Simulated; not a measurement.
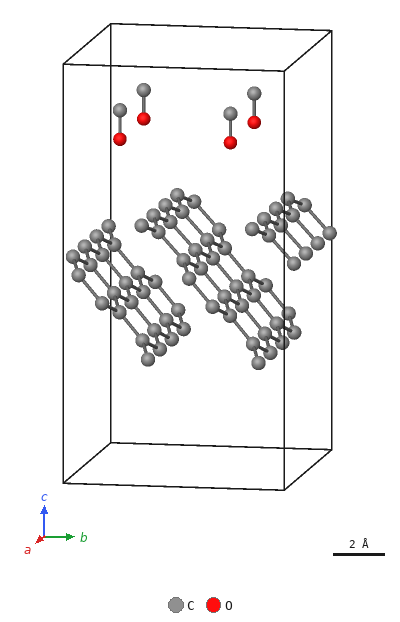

Fig. 1: The structure (ball-and-stick view of the 2 × 2 repeat of the cell, with the vacuum cut short, seen slightly off an axis). An atom can appear more than once, as a periodic image.

**C$_{17}$O: single-point calculation (part 1 of 2)**

The run: single-point calculation of C$_{17}$O (slab, 18 atoms in the cell). Method and program: DFT PBE+D3(BJ), scalar-relativistic, plane waves, PAW, PAW set soft_1, no spin polarisation.

The structure derives from a Materials Project entry. Figures and captions count atoms from 1; the log counts them from 0 in places.

### Input
```yaml
crystal:
  lattice:
    - [4.9298867171, 0.0, 0.0]
    - [-0.0081547491, 4.4132984231, 0.0]
    - [0.0, 0.0, 23.6650391378]
  atoms:
    - { symbol: C, position: [0.3745684083, 0.7405378938, 0.1690257082] }
    - { symbol: C, position: [0.8745684082, 0.7405378938, 0.1690257082] }
    - { symbol: C, position: [0.124397409, 0.6365956393, 0.1920113721] }
    - { symbol: C, position: [0.624397409, 0.6365956393, 0.1920113721] }
    - { symbol: C, position: [0.1240513168, 0.4291046604, 0.2380452023] }
    - { symbol: C, position: [0.6240513168, 0.4291046604, 0.2380452023] }
    - { symbol: C, position: [0.3738803176, 0.3251624058, 0.2610308662] }
    - { symbol: C, position: [0.8738803176, 0.3251624058, 0.2610308662] }
    - { symbol: C, position: [0.3735338579, 0.1126520035, 0.3070664097] }
    - { symbol: C, position: [0.8735338579, 0.1126520035, 0.3070664097] }
    - { symbol: C, position: [0.123363838, 0.0072948125, 0.3289983306] }
    - { symbol: C, position: [0.623363838, 0.0072948125, 0.3289983306] }
    - { symbol: C, position: [0.1229920159, 0.7810468122, 0.3748119352] }
    - { symbol: C, position: [0.6229920159, 0.7810468122, 0.3748119352] }
    - { symbol: C, position: [0.3728273259, 0.682679341, 0.3936202718] }
    - { symbol: C, position: [0.8728273259, 0.682679341, 0.3936202718] }
    - { symbol: O, position: [0.6228273259, 1.432679341, 0.5288408384] }
    - { symbol: C, position: [0.6228273259, 1.432679341, 0.5774357295] }
basis:
  ecutwfc: 420
kpoints:
  mp_grid: { grid: [6, 6, 1] }
hamiltonian:
  xc: pbe
  pseudopotentials: { kind: paw, paw: { folder: soft_1 } }
  dispersion: d3bj
scf:
  occupations: { method: gaussian, width: 0.05 }
output:
  forces: true
  eigenvalues: true
  write_density: true
  write_potential: true
  elf: true
  volumetric_format: npy
efield:
  axis: 3
  dipole_correction: true
  ramp_width: 0.04
```

Machine: 1 thread of Intel Xeon @ 2.50GHz (Skylake/Cascade Lake), 32 GiB of memory available, shared host.

Run as:
```bash
dft run input.yaml --threads 1 --pin off --max-ram 3072MiB --backend cpu --events-out ev --progress --plain --runs-dir out
```

### Log
```
Engine: dft, x86_64-unknown-linux-gnu
Pseudopotentials: kind: paw
Pseudopotential: C, paw, valence charge 4, recommended cutoff 420 eV (normal), [file]
Pseudopotential: O, paw, valence charge 6, recommended cutoff 420 eV (normal), [file]
Functional definition: PBE
  parameter kappa = 0.804
  parameter beta = 0.06672455060314922
  exchange = pbe_x(kappa = kappa, mu = beta*pi^2/3)
  correlation = pbe_c(beta = beta)
Crystal: 18 atoms, lattice volume = 514.882 Å³
Basis set: ecut = 420 eV, 10025 PW (Γ), exchange–correlation on 72×60×320 points (8 copies of the dense FFT grid, shifted against one another)
Bands: 55, of which v1, the nominal top of the filled ones, is band 37 counted from 1 (36 counted from 0)
Symmetry: 1 space group operations
Space group: P1 (ITA 1), of the structure as read, at distance tolerance 8.0e-5 Å
k-points: 20 of 36 (time reversal used)
Non-local potential: C, projectors of the file, l = 0: 2, l = 1: 2, l = 2: 1
Non-local potential: O, projectors of the file, l = 0: 2, l = 1: 2, l = 2: 1
PAW form: soft (Blöchl's): semilocal exchange-correlation on the pseudo side does not see the compensation charge
PAW one-centre angular grid: C, 110 points (default); XC on 64 Gauss nodes
PAW one-centre angular grid: O, 110 points (default); XC on 64 Gauss nodes
Initial wavefunctions: pseudopotential atomic-orbital guess
Functional: x = pbe(κ = 0.804, μ = 0.2195149727645171), c = pbe(β = 0.06672455060314922)
SCF iter   1: F=—  HF=-4829.085627 eV  |F-HF|=—  |Δ(HF+E_count)|=         —  Δρ=7.13e-2  dr2=2.79e1  ethr=3.10e-3  p=0.000 e·Å  D=6.32e-8 V/Å  ΔV_dip=-0.00 eV  dr2_dipole=2.35e0  V_vac-E_F(+/−)=8.69/8.69 eV  ⟨swp⟩=8.5  Hψ=5898  notcnv=0  defer=116
efield: sawtooth ramp at fractional position 0.8532 (placed from the atoms, in the widest stretch of the axis that holds none; the zero of the levels goes with the place), width 0.0400; the density the first Hamiltonian is built on has a dipole p = 0.000 e·Å; the dipole correction subtracts the counter field D = 6.32e-8 V/Å, which shifts the + side's vacuum level by -0.00 eV against the − side's; the planar-averaged density in the ramp window peaks in size at 1.4e-7 e/Å³
preconditioner: auto → LDOS  [metal: Δε(μ)=0.015 eV  Ē_g=14.001 eV  σ=0.050 eV  W_gap=0.17  n_scr=70 (ndim 8)  ℏωp=13.9 eV  f_vac=0.568  D(μ)=16.89/eV (n_scr^D=122)  β→1.0]
SCF iter   2: F=—  HF=-4822.993711 eV  |F-HF|=—  |Δ(HF+E_count)|=    6.09e0  Δρ=5.31e-2  dr2=1.44e1  ethr=3.10e-3  p=0.347 e·Å  D=1.22e-1 V/Å  ΔV_dip=-2.89 eV  dr2_dipole=7.67e-1  V_vac-E_F(+/−)=5.17/8.06 eV  ⟨swp⟩=4.3  Hψ=3201  notcnv=0  defer=213
SCF iter   3: F=—  HF=-4827.074110 eV  |F-HF|=—  |Δ(HF+E_count)|=    4.08e0  Δρ=7.66e-2  dr2=1.10e2  ethr=3.10e-3  p=-0.343 e·Å  D=-1.21e-1 V/Å  ΔV_dip=2.85 eV  dr2_dipole=5.09e1  V_vac-E_F(+/−)=10.35/7.49 eV  ⟨swp⟩=4.2  Hψ=3466  notcnv=0  defer=215  recentre
SCF iter   4: F=—  HF=-4820.896490 eV  |F-HF|=—  |Δ(HF+E_count)|=    6.18e0  Δρ=2.40e-2  dr2=8.56e0  ethr=3.10e-3  p=0.361 e·Å  D=1.27e-1 V/Å  ΔV_dip=-3.00 eV  dr2_dipole=2.54e0  V_vac-E_F(+/−)=4.19/7.19 eV  ⟨swp⟩=3.4  Hψ=2501  notcnv=0  defer=224
SCF iter   5: F=—  HF=-4820.483260 eV  |F-HF|=—  |Δ(HF+E_count)|=   4.13e-1  Δρ=8.37e-3  dr2=1.09e0  ethr=3.10e-3  p=0.330 e·Å  D=1.16e-1 V/Å  ΔV_dip=-2.74 eV  dr2_dipole=5.02e-1  V_vac-E_F(+/−)=4.53/7.27 eV  ⟨swp⟩=2.0  Hψ=2140  notcnv=0  defer=192
SCF iter   6: F=—  HF=-4820.456074 eV  |F-HF|=—  |Δ(HF+E_count)|=   2.72e-2  Δρ=4.19e-3  dr2=2.28e-1  ethr=1.47e-3  p=0.268 e·Å  D=9.42e-2 V/Å  ΔV_dip=-2.23 eV  dr2_dipole=8.88e-2  V_vac-E_F(+/−)=4.61/6.84 eV  ⟨swp⟩=1.9  Hψ=1256  notcnv=0  defer=210
SCF iter   7: F=—  HF=-4820.422667 eV  |F-HF|=—  |Δ(HF+E_count)|=   3.34e-2  Δρ=2.70e-3  dr2=7.09e-2  ethr=3.08e-4  p=0.139 e·Å  D=4.89e-2 V/Å  ΔV_dip=-1.16 eV  dr2_dipole=1.20e-2  V_vac-E_F(+/−)=5.37/6.52 eV  ⟨swp⟩=2.0  Hψ=1503  notcnv=0  defer=210
SCF iter   8: F=—  HF=-4820.410437 eV  |F-HF|=—  |Δ(HF+E_count)|=   1.22e-2  Δρ=2.05e-3  dr2=3.80e-2  ethr=9.59e-5  p=0.095 e·Å  D=3.35e-2 V/Å  ΔV_dip=-0.79 eV  dr2_dipole=2.45e-3  V_vac-E_F(+/−)=5.62/6.41 eV  ⟨swp⟩=1.9  Hψ=1306  notcnv=0  defer=197
SCF iter   9: F=—  HF=-4820.403660 eV  |F-HF|=—  |Δ(HF+E_count)|=   6.78e-3  Δρ=1.35e-3  dr2=1.70e-2  ethr=5.13e-5  p=0.058 e·Å  D=2.02e-2 V/Å  ΔV_dip=-0.48 eV  dr2_dipole=3.47e-3  V_vac-E_F(+/−)=5.83/6.31 eV  ⟨swp⟩=2.0  Hψ=946  notcnv=0  defer=197
SCF iter  10: F=—  HF=-4820.401940 eV  |F-HF|=—  |Δ(HF+E_count)|=   1.72e-3  Δρ=7.89e-4  dr2=5.26e-3  ethr=2.29e-5  p=0.047 e·Å  D=1.65e-2 V/Å  ΔV_dip=-0.39 eV  dr2_dipole=6.20e-4  V_vac-E_F(+/−)=5.90/6.29 eV  ⟨swp⟩=1.1  Hψ=1328  notcnv=0  defer=197
SCF iter  11: F=—  HF=-4820.401135 eV  |F-HF|=—  |Δ(HF+E_count)|=   8.05e-4  Δρ=3.86e-4  dr2=1.67e-3  ethr=7.11e-6  p=0.030 e·Å  D=1.07e-2 V/Å  ΔV_dip=-0.25 eV  dr2_dipole=1.13e-4  V_vac-E_F(+/−)=6.03/6.28 eV  ⟨swp⟩=2.0  Hψ=1370  notcnv=0  defer=197
SCF iter  12: F=—  HF=-4820.401096 eV  |F-HF|=—  |Δ(HF+E_count)|=   3.90e-5  Δρ=1.80e-4  dr2=3.46e-4  ethr=2.26e-6  p=0.034 e·Å  D=1.21e-2 V/Å  ΔV_dip=-0.29 eV  dr2_dipole=3.59e-5  V_vac-E_F(+/−)=6.03/6.31 eV  ⟨swp⟩=2.0  Hψ=1227  notcnv=0  defer=197
SCF iter  13: F=—  HF=-4820.401107 eV  |F-HF|=—  |Δ(HF+E_count)|=   1.07e-5  Δρ=1.13e-4  dr2=1.15e-4  ethr=4.68e-7  p=0.036 e·Å  D=1.25e-2 V/Å  ΔV_dip=-0.30 eV  dr2_dipole=3.30e-6  V_vac-E_F(+/−)=6.04/6.33 eV  ⟨swp⟩=2.0  Hψ=1349  notcnv=0  defer=197
SCF iter  14: F=—  HF=-4820.401109 eV  |F-HF|=—  |Δ(HF+E_count)|=   1.78e-6  Δρ=5.40e-5  dr2=2.23e-5  ethr=1.55e-7  p=0.037 e·Å  D=1.31e-2 V/Å  ΔV_dip=-0.31 eV  dr2_dipole=1.25e-6  V_vac-E_F(+/−)=6.03/6.34 eV  ⟨swp⟩=2.0  Hψ=1570  notcnv=0  defer=197
SCF iter  15: F=—  HF=-4820.401147 eV  |F-HF|=—  |Δ(HF+E_count)|=   3.83e-5  Δρ=2.93e-5  dr2=1.15e-5  ethr=3.01e-8  p=0.038 e·Å  D=1.33e-2 V/Å  ΔV_dip=-0.31 eV  dr2_dipole=2.02e-6  V_vac-E_F(+/−)=6.03/6.34 eV  ⟨swp⟩=2.0  Hψ=1593  notcnv=0  defer=197
SCF iter  16: F=—  HF=-4820.401147 eV  |F-HF|=—  |Δ(HF+E_count)|=   4.93e-7  Δρ=1.38e-5  dr2=3.46e-6  ethr=1.56e-8  p=0.038 e·Å  D=1.34e-2 V/Å  ΔV_dip=-0.32 eV  dr2_dipole=1.22e-6  V_vac-E_F(+/−)=6.03/6.34 eV  ⟨swp⟩=1.0  Hψ=903  notcnv=0  defer=197
SCF iter  17: F=—  HF=-4820.401148 eV  |F-HF|=—  |Δ(HF+E_count)|=   2.46e-7  Δρ=9.42e-6  dr2=7.99e-7  ethr=4.68e-9  p=0.038 e·Å  D=1.33e-2 V/Å  ΔV_dip=-0.32 eV  dr2_dipole=9.61e-8  V_vac-E_F(+/−)=6.03/6.34 eV  ⟨swp⟩=1.5  Hψ=1138  notcnv=0  defer=197
SCF iter  18: F=—  HF=-4820.401148 eV  |F-HF|=—  |Δ(HF+E_count)|=   8.58e-8  Δρ=3.35e-6  dr2=1.20e-7  ethr=1.08e-9  p=0.038 e·Å  D=1.33e-2 V/Å  ΔV_dip=-0.32 eV  dr2_dipole=2.58e-8  V_vac-E_F(+/−)=6.02/6.34 eV  ⟨swp⟩=2.0  Hψ=1288  notcnv=0  defer=197
SCF iter  19: F=-4820.401148 eV  HF=-4820.401148 eV  |F-HF|=1.48e-8  |Δ(HF+E_count)|=   4.41e-8  Δρ=1.61e-6  dr2=3.52e-8  ethr=1.35e-10  p=0.038 e·Å  D=1.33e-2 V/Å  ΔV_dip=-0.31 eV  dr2_dipole=2.65e-9  V_vac-E_F(+/−)=6.03/6.34 eV  ⟨swp⟩=32.9  Hψ=11497  notcnv=0
SCF 1 converged in 19 iterations: F = -4820.401148 eV  dr2 = 3.52e-8
  greatest PAW one-centre occupation: 0.892 electrons in one spin orbital (limit 2), on the O atom at site 16 (counted from 0), in its partial waves of l = 0
```

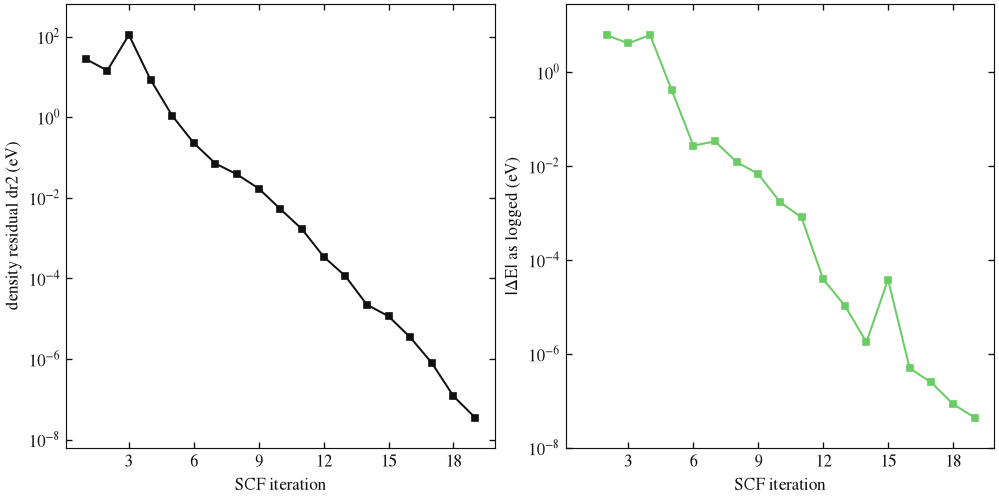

Fig. 2: Convergence of the self-consistent field: density residual dr2 and size of the energy change against the SCF iteration. The residual comes down, with one marked jump up, by a factor of about 8, at step 3.
